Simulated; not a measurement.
Single-point calculation, with input and output: CoW2Si4 (part 2 of 2)

The same run, continued: CoW2Si4 (slab, 7 atoms in the cell); DFT PBEsol, scalar-relativistic, plane waves, PAW, spin-polarised; cutoff 420 eV, 9×9×1 k-mesh, Gaussian smearing of 0.1 eV, collinear spins. The structure derives from an entry of the Crystallography Open Database. It belongs to a series of runs on one base structure; here: Co lifted by +0.70 A from its best place.

Geometry of the input (Å; fractional positions):
```
3.2025  0.0000  0.0000
0.0000  3.2025  0.0000
0.0000  0.0000  25.4949
Si 0.0000  0.0000  0.3334
W  0.5000  0.5000  0.3841
Si 0.0000  0.0000  0.4349
Si 0.5000  0.5000  0.4844
W  0.0000  0.0000  0.5349
Si 0.5000  0.5000  0.5842
Co 0.5000  1.0000  0.6652
```

```
WARN: The output density's exchange-correlation potential varies sharply where the density is thin. Do not read a vacuum level from v_tot or v_xc, or from such a field of the output density. On a cell that repeats whose density bears no net charge and no dipole along the vacuum's axis use v_es (v_loc + v_h of the components); under efield.dipole_correction with no amplitude use v_es + v_field, which holds any external_charges[].barrier, or the levels of the report's work_function block, which leave it out; under a non-zero efield.amplitude the vacuum is tilted and has no level; on a cell that repeats and bears such a dipole with no correction it is tilted too, and efield.dipole_correction with no amplitude gives each side of its ramp a level where efield: is served; in a cell that repeats whose density bears a net charge (total_charge, or a fill off its count) it is curved and has none; of a slab under crystal.periodic whose density bears no net charge use v_es, which has a level on each side, short of where the two are joined; of another it falls or rises all the way out and has none; of a slab beside external_charges read slab_vacuum_level instead, which it has where they leave it neutral. The grid or the basis barely resolves most such structure, and the values can differ between equally converged runs; as a rule a tighter scf.convergence.dr2_threshold does not remove it. Where the density itself ripples (under the LDA too) a higher basis.ecutwfc lessens it. The files hold the spikes' plane waves up to the density's cutoff. Files: v_tot_of_output_density and the like, and their columns of v_z.tsv (output.write_potential); v_xc_of_output_density and the like, and their columns of v_comp_z.tsv (output.write_potential_components). Measured: with its Gaussian average of σ = 0.25 Å subtracted twice, the exchange-correlation potential is over 0.1 eV at 74 of the grid points where the equally averaged density (valence and model cores) is under 1e-3 e/Å³, and 0.222 eV at the most among them, at an averaged density of 5.3e-9 e/Å³. The input density's (outcome.potential() and, of a run that writes arrays, v_tot and v_xc) is over 0.1 eV, so measured, at 43 points of its own thin density, 0.222 eV at the most. See output.write_potential in the manual, Limitations
SCF converged after 16 iterations
Magnetization: 1.8111 μB (31.4056 up, 29.5944 down)
Absolute magnetization: 2.2111 μB (∫|ρ↑−ρ↓|, with the PAW one-centre terms)
Spin contamination: 0.2464 ħ² per cell (⟨S²⟩ above its minimum at these occupations)
Per-site moments (μB) at R_I (Å): [(-0.011318736731823478, 1.0671473829285583), (-0.03178218359858081, 1.054796516315636), (-0.0031948844994167044, 1.0515245975189778), (0.002427058514804929, 1.0488165852846638), (-0.009539292499303848, 1.0515245975189778), (-0.01028179132359559, 1.0488165852846638), (1.9312549392268987, 1.0781515881940815)]
Free energy (F): -28089.206774 eV
Harris-Foulkes:  -28089.206774 eV  (|F-HF|=5.80e-8)
Internal energy: -28089.172880 eV  (E = F + TS)
E sigma→0 (E₀):  -28089.189827 eV
Entropy (-TS):   -0.033894 eV (-4.842 meV/atom)
Fermi energy:    3.019369 eV
Dipole field:    D = 0.005540 V/Å  (p = 0.008005 e·Å, saw-weighted, corrected)
Work function:   Φ+ = 4.4113 eV   Φ− = 4.5525 eV
Levels:          The Fermi level and band energies are counted from a zero that moves with the ramp; work functions are not
--- Per-component energies (eV) ---
  E_band       = -1246.330544
  E_kinetic    = 1519.957426
  E_local      = -55726.836375  (includes V_loc(G=0)·N_el)
  E_nonlocal   = 576.863849
  E_hartree    = 27007.222086
  E_xc         = -905.867501
  E_vxc        = -867.533510  (∫ρ·V_xc dr)
  E_paw        = -20357.260866  (= ΣΔE_a)
  E_vpaw       = -763.085011  (= ΣTr[D̂ρ^β])
  E_aug_tail   = -0.000057  (compensation charges beyond the density's cutoff)
  E_efield     = 0.000022  (sawtooth field / dipole correction)
  E_vefield    = -0.150321  (∫n·V_field dr)
  E_ewald      = 19795.990291
  E_core_change = 0.758246  (= ΣΔE_core)
  E_smearing   = -0.033894  (= −TS)
  E_closure    = -0.000000  (closes the sum)
  Σ components = -28089.206774   (vs F -28089.206774, Δ=0.00e0)
--- Forces (eV/Å), atoms counted from 1 ---
  atom   1  Si     0.00000000     0.00000000     0.30149390
  atom   2  W      0.00000000     0.00000000    -0.04427038
  atom   3  Si     0.00000000     0.00000000    -0.32047776
  atom   4  Si     0.00000000     0.00000000    -0.09788265
  atom   5  W      0.00000000     0.00000000    -0.02772397
  atom   6  Si     0.00000000     0.00000000     2.18359731
  atom   7  Co     0.00000000     0.00000000    -1.99478005
  max |Σ_I F_I| component: 4.36e-5 eV/Å
--- Stress (GPa, compression-positive) ---
       -2.718984       0.000000       0.000000
        0.000000      -3.634091       0.000000
        0.000000       0.000000      -2.646307
  P = ⅓ Tr σ = -2.9998 GPa (-29.998 kbar)
--- Band table (eV; the first three rows and the last of 50) ---
  k-point 0 ↑: bands = ["-92.4396", "-70.5828", "-70.5655", "-55.9483", "-55.9394", "-55.7304", "-34.8829", "-34.8679", "-34.8413", "-34.8401", "-34.8357", "-34.8202", "-10.4055", "-8.4017", "-6.6143", "-3.8626", "-2.5197", "-0.5768", "-0.2688", "0.1323", "0.6542", "0.7284", "0.7362", "0.9602", "1.0606", "1.1859", "1.2437", "1.4820", "2.4410", "2.4509", "3.7325", "3.8480", "3.9787", "4.0706", "4.0815", "4.6387", "5.7493", "5.7496", "6.9882"]
  k-point 1 ↑: bands = ["-92.4395", "-70.5819", "-70.5645", "-55.9493", "-55.9393", "-55.7303", "-34.8798", "-34.8684", "-34.8672", "-34.8649", "-34.8332", "-34.8176", "-10.2103", "-8.1833", "-6.4786", "-3.7881", "-2.3826", "-0.9092", "-0.2897", "0.1123", "0.3929", "0.6502", "0.8283", "0.8390", "1.0287", "1.1175", "1.2516", "1.5858", "2.2082", "2.4824", "2.8854", "3.0790", "3.6855", "4.1818", "4.7062", "5.1620", "5.2684", "6.7340", "7.2394"]
  k-point 2 ↑: bands = ["-92.4394", "-70.5795", "-70.5622", "-55.9518", "-55.9391", "-55.7301", "-34.9364", "-34.9345", "-34.8713", "-34.8580", "-34.8268", "-34.8112", "-9.6411", "-7.5574", "-6.0902", "-3.7714", "-2.1998", "-1.8575", "-0.7048", "-0.2196", "0.5310", "0.6688", "0.8062", "0.9475", "0.9922", "1.0081", "1.2531", "1.2698", "1.8348", "2.1029", "2.2186", "2.8106", "3.5679", "4.0153", "4.7911", "5.2417", "6.1880", "6.7577", "7.2123"]
  k-point 24 ↓: bands = ["-90.2687", "-70.5842", "-70.5553", "-53.7726", "-53.7414", "-53.7362", "-35.0456", "-35.0443", "-35.0372", "-35.0185", "-34.8623", "-34.8279", "-6.3611", "-6.1299", "-4.1140", "-3.5200", "-2.6641", "-1.6885", "-1.2814", "-0.9810", "-0.8713", "-0.6026", "0.2194", "0.6976", "0.9859", "1.3451", "2.3922", "2.4509", "3.0073", "3.1519", "3.3134", "3.9162", "4.1103", "5.5947", "5.8617", "6.0992", "6.2259", "6.4319", "6.9323"]
--- Löwdin populations: 7 sites ---
  site symbol       q [e]    m [muB]
     0     Si      4.0088    -0.0222
     1      W     13.8916    -0.0457
     2     Si      3.8584    -0.0066
     3     Si      3.8635     0.0046
     4      W     13.9216    -0.0259
     5     Si      4.1765    -0.0104
     6     Co     16.6353     1.9656
  spilling = 0.010563 (of n_electrons = 61.000000)
```

File populations.tsv:
```
# site	symbol	l	j	q_up	q_dn
# orbitals = lowdin
# n_electrons = 61.000000
# spilling = 0.010563
0	Si	0_3S	-	0.741249	0.745560
0	Si	1_3P	-	1.252031	1.269922
1	W	0_5S	-	0.972277	0.972271
1	W	0_6S	-	0.269532	0.270706
1	W	1_5P	-	2.990190	2.990231
1	W	2_5D	-	2.690954	2.735408
2	Si	0_3S	-	0.577176	0.578700
2	Si	1_3P	-	1.348748	1.353796
3	Si	0_3S	-	0.581642	0.578533
3	Si	1_3P	-	1.352365	1.350923
4	W	0_5S	-	0.971873	0.972145
4	W	0_6S	-	0.269569	0.269198
4	W	1_5P	-	2.990561	2.990653
4	W	2_5D	-	2.715843	2.741786
5	Si	0_3S	-	0.679060	0.666436
5	Si	1_3P	-	1.404015	1.427027
6	Co	0_3S	-	0.997357	0.997515
6	Co	0_4S	-	0.444965	0.407297
6	Co	1_3P	-	2.998477	2.998167
6	Co	2_3D	-	4.859654	2.931858
```

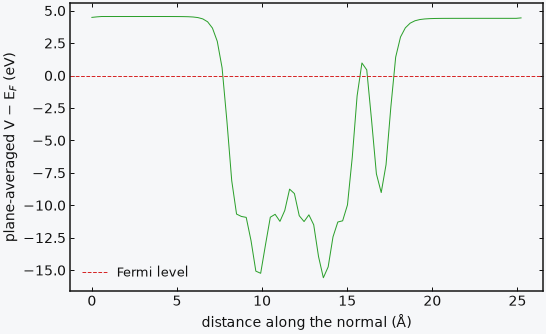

Plane average of the electrostatic potential energy of an electron across the cell, from the Fermi level. The vacuum level lies 4.41 eV above the Fermi level on the upper side and 4.55 eV on the lower.

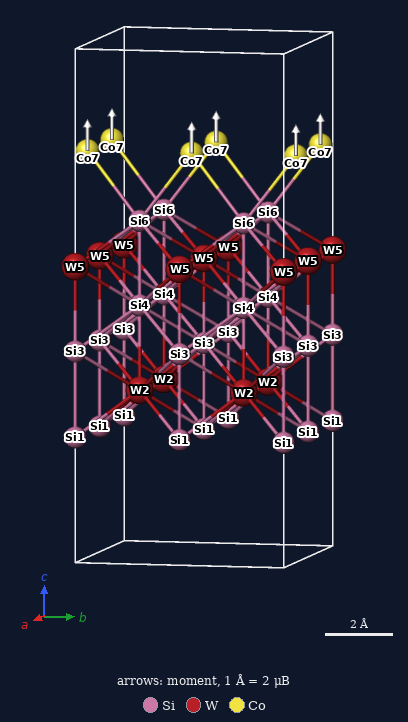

Magnetic moments of the sites as white arrows (ball-and-stick view of the 2 × 2 repeat of the cell, with the vacuum cut short, seen slightly off an axis; atoms are numbered from 1 in the order of the input); small moments hardly show. The run is collinear, so the axis drawn is arbitrary. Site moments: Co7 (1.93 μB). They are counted near the atoms and needn't add up to the moment of the cell.

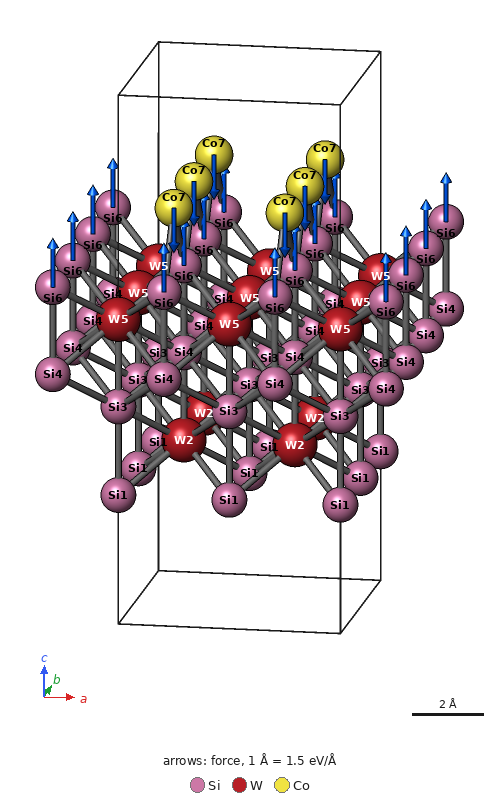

Forces on the atoms as blue arrows (ball-and-stick view of the 2 × 2 repeat of the cell, with the vacuum cut short, seen slightly off an axis; bonded neighbours outside the cell are drawn too; atoms are numbered from 1 in the order of the input); the smallest are left out. The largest act on Si6 (2.18 eV/Å); Co7 (1.99 eV/Å). The geometry is not a stationary point of this energy.

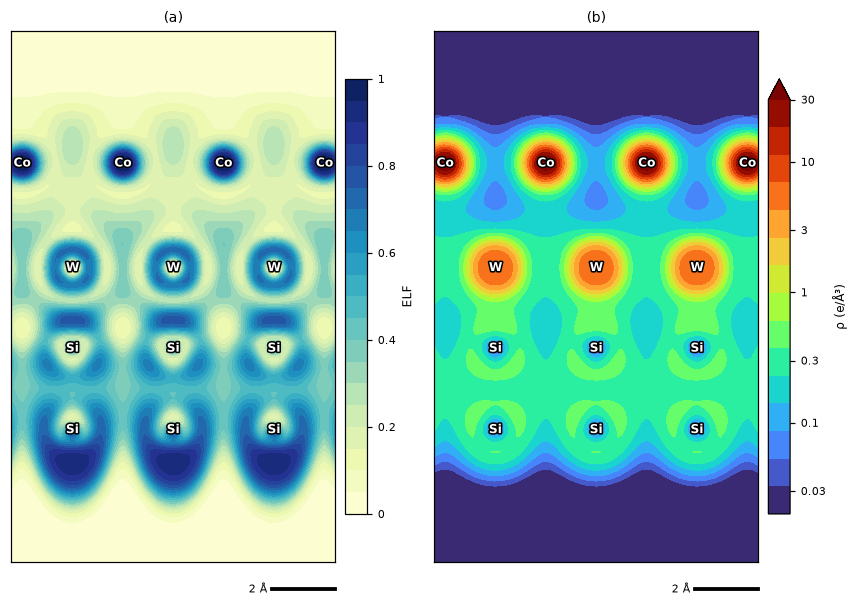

(a) electron localisation function; (b) valence charge density (pseudo) on the (010) plane of the calculation cell, a cut from vacuum to vacuum. Si–W (2.55 Å): the density is about 0.49 e/Å³ at the midpoint; the ELF is about 0.50 at the midpoint. Si–Si (2.59 Å): the density is about 0.33 e/Å³ at the midpoint, a local maximum along the line; the ELF is about 0.45 at the midpoint. The density dies away to nearly zero in the vacuum. The strong features right at W and Co lie inside the PAW spheres (semicore, d or f shells) and say nothing about bonding. The fields are those of the smooth PAW valence density.

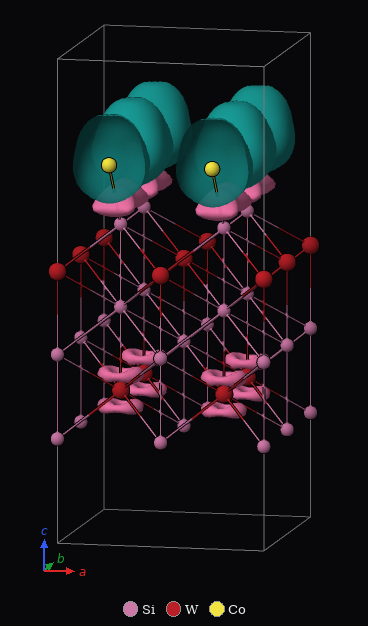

Isosurfaces of the spin density at +0.01 (teal) and −0.01 e/Å³ (pink), seen slightly off an axis. Sticks mark near contacts. The largest spin moments sit on Co: +1.9 μB in one cell of 7 atoms: a single local moment. The cell of the calculation (7 atoms) carries 1.8 μB net.

The PBEsol single point behind this (7 atoms in its input) needed 2.2 min on one thread of AMD EPYC 7R43 (Zen 3), with a peak memory of 0.76 GiB. Launch command: `dft run input.yaml --threads 1 --pin off --max-ram 2560MiB --backend cpu --events-out ev --progress --plain --runs-dir out`. The host was shared, so the time is rough. The program was a development build.
